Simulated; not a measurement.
A series of calculations on GaNi

Part 1: Vibrations

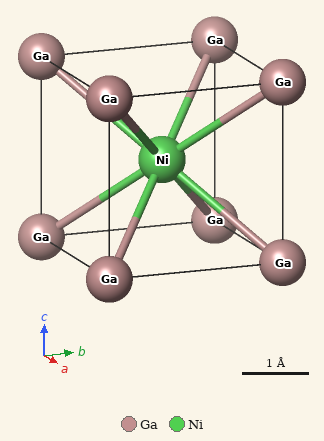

Phonons of crystalline GaNi relaxed at 5 GPa, at the zone centre. The picture is a ball-and-stick view of the cell of the calculation, seen slightly off an axis.

All numbers below come from an electronic-structure code, DFT LDA, scalar-relativistic, plane waves, PAW. Settings: plane-wave cutoff 420 eV; k-point mesh 14 × 14 × 14; occupations fermi dirac; smearing width 0.15 eV; target pressure 5 GPa; no spin polarisation.

The frequencies depend somewhat on the k-mesh and the smearing.

### Give the spectrum at this point.

The calculation's cell holds 2 atoms, so there are 3 optical modes, in 1 level. The optical modes span T₁u. No level is unstable.

```csv
level,symmetry,frequency (cm⁻¹),activity
1,T₁u,232,infrared-active
```

In this calculation the crystal has no gap, so free carriers would screen its infrared response.

The modes drawn as arrows (one member of each degenerate set):

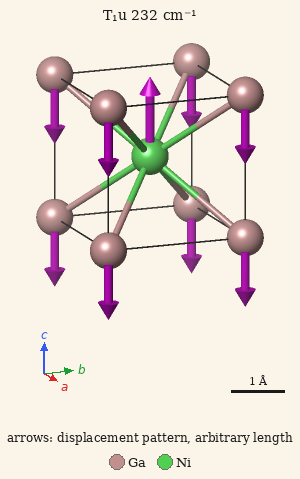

Limits of the set-up: an element that often carries a moment was run without spin polarisation.

Part 2: One mode

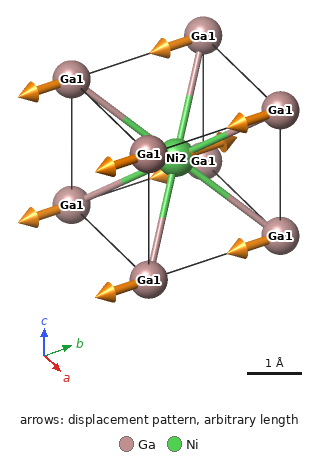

One vibrational mode of a crystal of GaNi at the zone centre. The orange arrows are the displacements of the atoms (eigenvector over the root of the mass), of arbitrary overall length and sign. A ball-and-stick model of the cell of the calculation, seen from a free direction.

Computed with an electronic-structure code, DFT LDA, scalar-relativistic, plane waves, PAW. (plane-wave cutoff 420 eV; k-point mesh 14 × 14 × 14; occupations fermi dirac; smearing width 0.15 eV; no spin polarisation)

The frequencies depend somewhat on the k-mesh and the smearing.

**What mode is this, and where does it lie in the spectrum?**

This is the T₁u mode (triply degenerate; one member of the set is drawn) at 6.53 THz, the only optical level, infrared-active by symmetry. The Ni sublattice moves against the Ga sublattice, along b; the kinetic energy is shared as Ni 54 %, Ga 46 %. In this calculation the crystal has no gap, so free carriers would screen its infrared response.

Limits of the set-up: an element that often carries a moment was run without spin polarisation.

Part 3: One mode

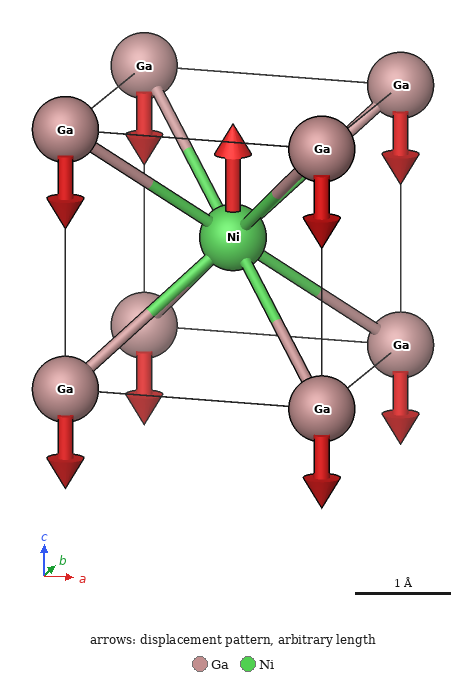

One vibrational mode of a crystal of GaNi at 0.98 times its rest volume at the zone centre. The red arrows give the relative displacements of the atoms. A ball-and-stick model of the cell of the calculation, seen slightly off an axis.

The calculation used DFT LDA, scalar-relativistic, plane waves, PAW.

The input:
```yaml
crystal:
  lattice:
    - [2.8232212157, 0.0, 0.0]
    - [0.0, 2.8232212157, 0.0]
    - [0.0, 0.0, 2.8232212157]
  atoms:
    - { symbol: Ga, position: [0.0, 0.0, 0.0] }
    - { symbol: Ni, position: [0.5, 0.5, 0.5] }
basis:
  ecutwfc: 420
kpoints:
  mp_grid: { grid: [14, 14, 14] }
hamiltonian:
  xc: lda
scf:
  occupations: { method: fermi_dirac, width: 0.15 }
output:
  eigenvalues: true
phonons:
  method: dfpt
  eigenvectors: true
```

Run as
```bash
dft run input.yaml --threads 1 --pin off --max-ram 3072MiB --backend cpu --events-out ev --progress --plain --runs-dir out
```

The frequencies depend somewhat on the k-mesh and the smearing.

Give the symmetry, activity and frequency of this mode.

This is the T₁u mode (triply degenerate; one member of the set is drawn) at 6.87 THz, the only optical level, infrared-active by symmetry. The Ni sublattice moves against the Ga sublattice, along c; the kinetic energy is shared as Ni 54 %, Ga 46 %. In this calculation the crystal has no gap, so free carriers would screen its infrared response.

Limits of the set-up: an element that often carries a moment was run without spin polarisation.

Cost: 3 timed runs behind this (LDA phonon) took 28 to 36 s of wall time each, on one thread of Arm Neoverse V1 or Arm Neoverse V2. The hosts were shared, so the times are rough. The program was a development build.
